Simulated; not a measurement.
## Electronic structure of Co (slab) in real space

Input file:

```
crystal:
  lattice:
    - [2.456418895, 0.0, 0.0]
    - [-1.2282094475, 2.1273211654, 0.0]
    - [0.0, 0.0, 20.9694710891]
  atoms:
    - { symbol: Co, position: [0.6666666667, 0.3333333333, 0.4053511872], spin: 1.8 }
    - { symbol: Co, position: [0.3333333333, 0.6666666667, 0.4999973953], spin: 1.8 }
    - { symbol: Co, position: [0.6666666667, 0.3333333333, 0.5946488128], spin: 1.8 }
basis:
  ecutwfc: 420
kpoints:
  mp_grid: { grid: [12, 12, 1] }
hamiltonian:
  xc: pbesol
scf:
  occupations: { method: gaussian, width: 0.1 }
output:
  forces: true
  eigenvalues: true
  populations: true
  write_density: true
  write_potential: true
  elf: true
  volumetric_format: npy
magnetization:
  spin_polarized: true
relax:
  adjacent_minimum: "off"
  f_tol: 0.03
  max_steps: 70
  constraints: [{ sites: [0] }]
efield:
  axis: 3
  dipole_correction: true
  ramp_width: 0.04
```

Launched as:

```sh
dft run input.yaml --threads 1 --pin off --max-ram 2560MiB --backend cpu --events-out ev --progress --plain --runs-dir out
```

The fields are those of the relaxed geometry.

Spin-polarised.

Computed with DFT PBEsol, scalar-relativistic, plane waves, PAW.

Core electrons are frozen (PAW), and the valence fields are smoothed inside the atomic spheres.

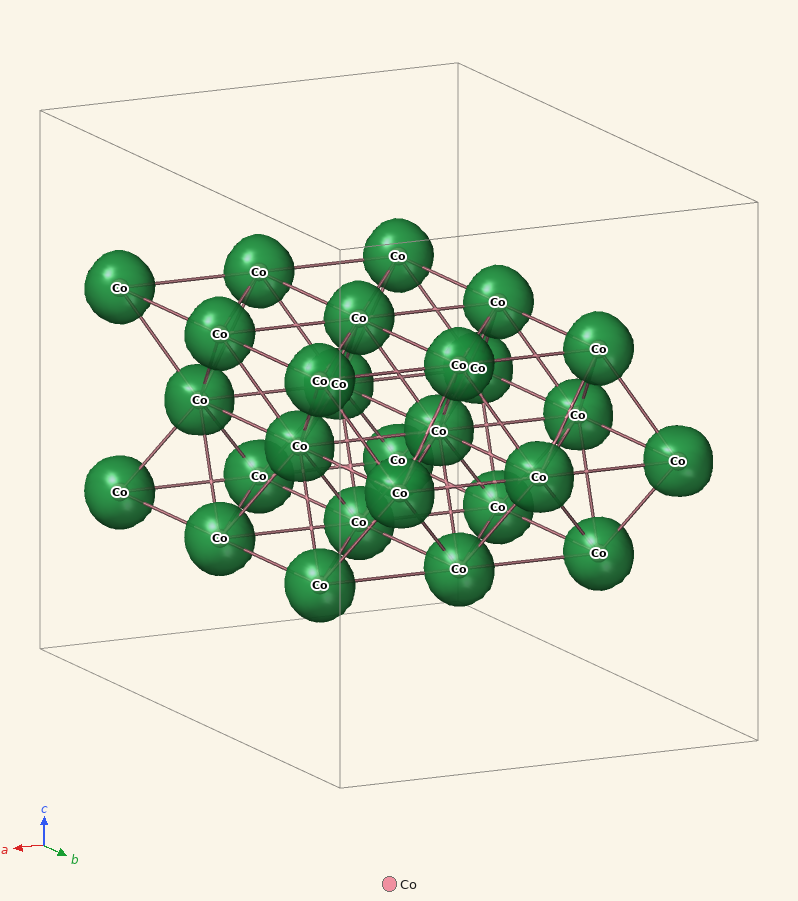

Figure 1. Isosurfaces of the spin density at +0.4 (green) and −0.4 e/Å³ (red), seen at an oblique angle. Sticks mark near contacts.

> Which atoms carry the moments, and with what signs?

The largest spin moments sit on Co: +1.8 μB (×3) in one cell of 3 atoms: parallel moments (a ferromagnetic arrangement) in this solution. The cell of the calculation (3 atoms) carries 5.1 μB of net spin moment. Only one sign reaches the isovalue.

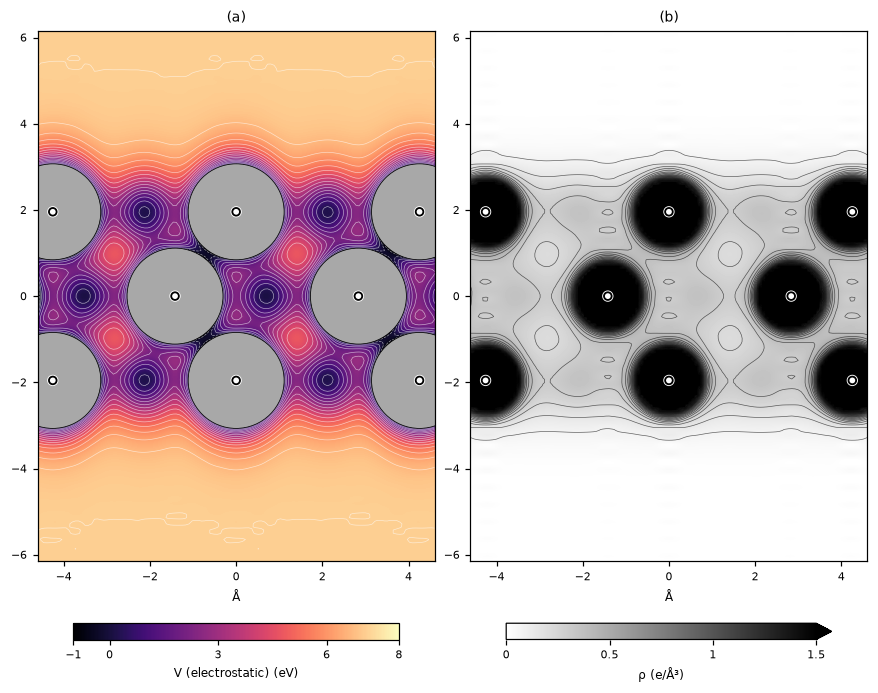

Figure 2. (a) electrostatic potential (local pseudopotential plus Hartree) felt by an electron; (b) valence charge density (pseudo) on the (110) plane of the calculation cell, a cut from vacuum to vacuum. Circles mark the nuclei in the plane (Co). Grey discs cover the atomic cores in the potential map.

> Interpret the plot.

- Atoms in the plane: Co.
- Co–Co (2.42 Å): ρ is about 0.39 e/Å³ halfway.
- The density dies away to nearly zero in the vacuum.
- Outside the cores the potential energy rises away from the atoms and is highest in the vacuum; its zero is arbitrary.

> Does the calculation make it a metal, or give it a gap?

It is metallic or semimetallic at this level of theory: no gap opens.

A run of the PBEsol relaxation behind this (3 atoms in its input) took 3.4 min of wall time on one thread of Intel Xeon at 2.5 GHz (Skylake/Cascade Lake), with a peak memory of 0.44 GiB. The host was shared with other jobs. The program was a development build.
